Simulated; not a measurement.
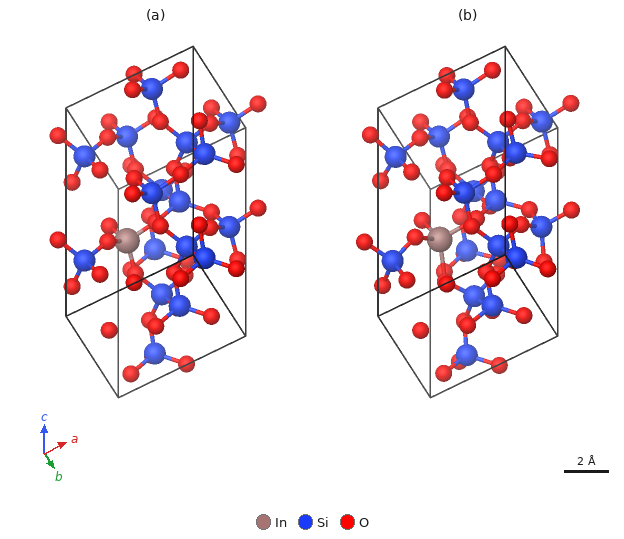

The structure of a defect cell of composition InSi$_{17}$O$_{36}$ (cell charge −1) before (left) and after (right) a relaxation, at one scale.

Style: ball-and-stick. Shown: the cell of the calculation (origin shifted), from a free direction.

Computed with DFT, PBE, plane-wave PAW, default files, scalar-relativistic. Set-up: plane-wave cutoff 420 eV; k-point mesh 3 × 3 × 2; occupations fermi dirac; smearing width 0.01 eV; no spin polarisation; atoms relaxed in a fixed cell; force threshold 0.03 eV/Å; at most 40 steps.

Describe what moved and what it gained.

The largest moves, 0.51 Å, are those of O atoms. By element the largest moves are O 0.51 Å, Si 0.20 Å, In 0.14 Å. The cell doesn't change. Among the contacts that change: In–O 1.611 → 2.005 Å, O–Si 1.611 → 1.652 Å, O–Si 1.611 → 1.588 Å, O–Si 1.611 → 1.631 Å. Bond angles that change, for instance: In–O–Si 143.8° → 126.3°, Si–O–Si 143.8° → 129.2°, Si–O–Si 143.8° → 134.3°. After 6 geometry steps the energy has fallen by 13.563 eV per cell of the calculation. The largest force component goes from 17 to 0.013 eV/Å. Cost: 15 min on 1 thread of Arm Neoverse V2, on a shared host, peak memory 1.8 GiB.

Limits of the set-up: the cell is charged, on a uniform background, and energies carry no finite-size correction.
